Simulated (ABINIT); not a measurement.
System: Si₂W, space group P6_222 (No. 180).

Input file:
```
ndtset 7
scalecart1 3*0.9795861087
scalecart2 3*0.9864848297
scalecart3 3*0.9932883884
scalecart4 3*1.0000000000
scalecart5 3*1.0066227096
scalecart6 3*1.0131594038
scalecart7 3*1.0196128224

pp_dirpath "./"
pseudos "W.GGA_PBE-JTH.xml, Si.GGA_PBE-JTH.xml"

acell 3*1.0
rprim
     8.7245865600     0.0000000000     0.0000000000
    -4.3622932801     7.5557135984     0.0000000000
     0.0000000000     0.0000000000    12.5727674263
ntypat 2
znucl 74 14
natom 9
typat 1 1 1 2 2 2 2 2 2
xred
     0.5000000000     0.0000000000     0.5000000000
     0.5000000000     0.5000000000     0.8333333333
     0.0000000000     0.5000000000     0.1666666667
     0.3272520000     0.1636260000     0.1666666667
     0.8363740000     0.1636260000     0.8333333333
     0.1636260000     0.3272520000     0.5000000000
     0.6727480000     0.8363740000     0.1666666667
     0.1636260000     0.8363740000     0.8333333333
     0.8363740000     0.6727480000     0.5000000000

ecut 435.382180 eV
pawecutdg 32.0
pawxcdev 0

kptopt 1
ngkpt 7 7 4
nshiftk 1
shiftk 0.0 0.0 0.0

ixc 11

nband 40
occopt 3
tsmear 0.05 eV

nstep 100
tolvrs 1.0e-9

iomode 3
prtwf 0
prtden 0
prteig 0
prtebands 0
prtvol 2
```

Run as:
```bash
mpirun --bind-to none -np 4 abinit run.abi > log 2>&1
```

Calculation (ABINIT 10.8.3): plane-wave DFT, no spin polarisation; energies at scaled volumes of the given cell, shape and fractions fixed, counted from the fit's minimum, third-order Birch-Murnaghan fit. Level: PBE.

k mesh 7×7×4; occupations Fermi–Dirac; smearing width 0.05 eV; potentials JTH PAW PBE v2.0; wave cutoff 435.4 eV; program settings ecut fine grid 870.764 eV.

Describe the result: the energy and pressure against volume. The volume takes the values 12.83, 13.10, 13.37, 13.65, 13.92, 14.19, 14.46 Å³/atom.

A third-order Birch–Murnaghan fit gives V0 = 13.62 Å³/atom, B0 = 220 GPa and B′ = 4.4. The energy is 35.64 meV/atom at volume 12.83 Å³/atom and 32.03 meV/atom at 14.46 Å³/atom; the lowest computed point is at volume 13.65 Å³/atom (0.03 meV/atom), and no other minimum shows. The pressure falls from 14.69 GPa at volume 12.83 Å³/atom to −11.94 GPa at 14.46 Å³/atom, and changes sign near 13.60 Å³/atom.

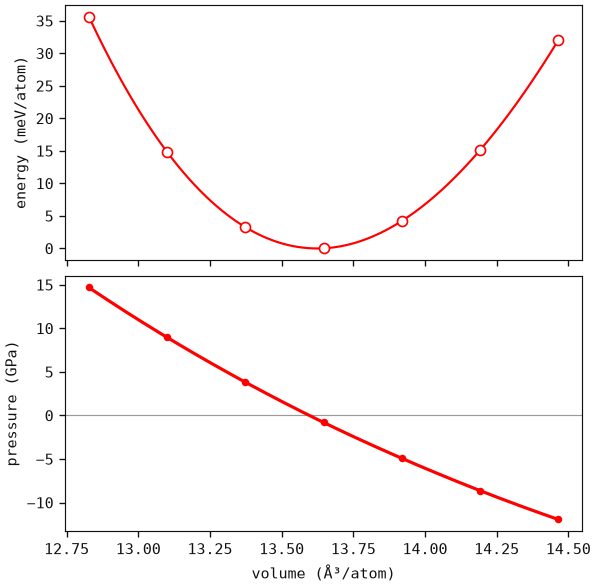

Caveats: pressures at fixed basis lie under the slope of the energies; the atomic fractions, and in a volume scan the shape, are frozen while scaling, which makes layered, chain and framework solids too stiff.

Timing: the PBE equation of state behind this (9 atoms in its input) took 9.6 min on 4 MPI ranks of Arm Neoverse V1. The host was shared with other jobs.
